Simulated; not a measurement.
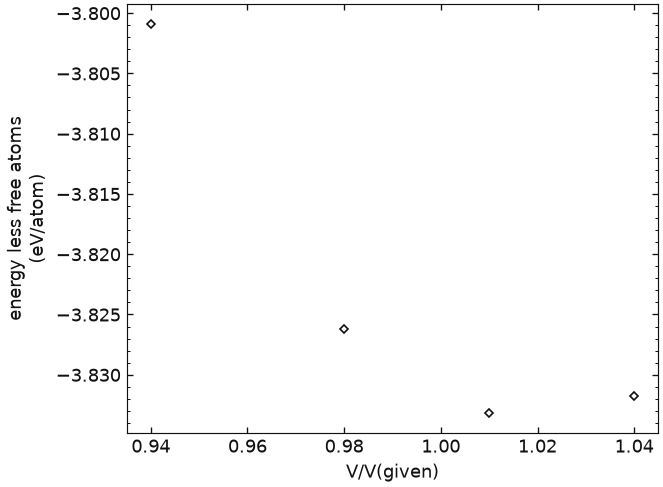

The figure shows the energy less free atoms against V/V(given).

How it was computed, with an electronic-structure code: periodic Kohn-Sham DFT of a crystal at fixed atoms, scaled to the stated factor times the given cell, energy less spherical unpolarised free atoms. Level: PBEsol.

### For which of these solids was it computed?
A. K, Im-3m (No. 229), 71.8 Å³/atom
B. InSb, F-43m (No. 216), 34.0 Å³/atom
C. MgTe, P6_3mc (No. 186), 33.0 Å³/atom

B, InSb: energy less free atoms from −3.8332 eV/atom to −3.8009 eV/atom. The others give: MgTe, energy less free atoms from −3.4381 eV/atom to −3.4275 eV/atom; K, energy less free atoms from −1.1140 eV/atom to −1.1103 eV/atom, V0 71.1 Å³/atom, B0 3.7 GPa.

For InSb, limits of the calculation: no spin-orbit coupling on heavy atoms; small gap, it may come from the mesh.

For MgTe, limits of the calculation: no spin-orbit coupling on heavy atoms; the atomic fractions, and in a volume scan the shape, are frozen while scaling, which makes layered, chain and framework solids too stiff.

Time and hardware: 17 timed runs behind this took 1.9 to 36 s of wall time each (median 2.6 s), on one thread of Intel Xeon 6975P-C (Granite Rapids) or Intel Xeon Platinum 8488C (Sapphire Rapids). The hosts were shared, so the times are rough. The program was a development build.
